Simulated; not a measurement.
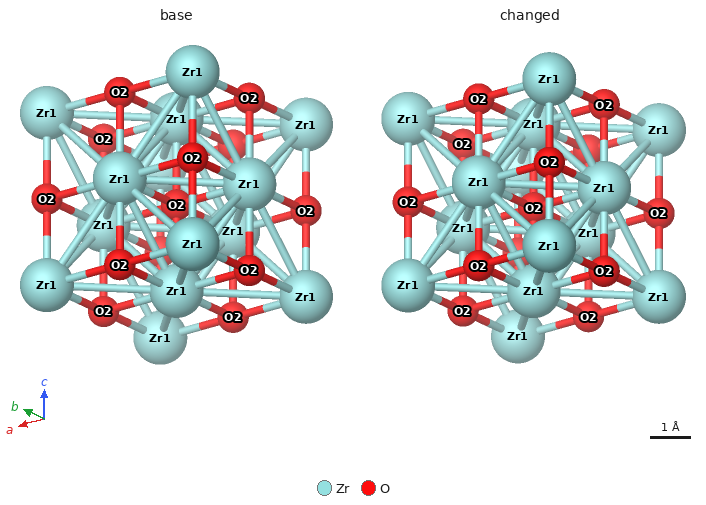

Left: a symmetric starting cell of ZrO. Right: the same structure after one change, at the same scale. A ball-and-stick model of the conventional cell (4 times the calculation's cell), seen from a free direction. Lengths and directions refer to the drawn axes.

These are results of an electronic-structure code, DFT PBE, scalar-relativistic, plane waves, PAW, not measurements. Set-up: plane-wave cutoff 420 eV; k-point mesh 16 × 16 × 16; occupations gaussian; smearing width 0.1 eV; no spin polarisation.

### What distinguishes the right structure from the left one?

All lengths are scaled by −3.2 % (volume −9.3 %), the atoms keeping their fractional coordinates. No relaxation follows. The starting cell wasn't computed here and needn't be at equilibrium, so pressure and forces aren't due to the change alone.

### What does the change do?

The pressure is 19.5 GPa (not all of it need come from the change, since the unchanged cell can be under pressure at this level too). All forces vanish by symmetry. Among the bonded contacts that change: Zr–Zr 3.267 → 3.162 Å, O–Zr 2.310 → 2.236 Å. The space group stays Fm-3m (No. 225).

The PBE single point behind this (2 atoms in its input) took 2.9 s on one thread (processor not recorded). Launch command: `dft run input.yaml --threads 1 --pin off --max-ram 1331MiB --backend cpu --events-out ev --progress --plain --runs-dir out`. The program was a development build.
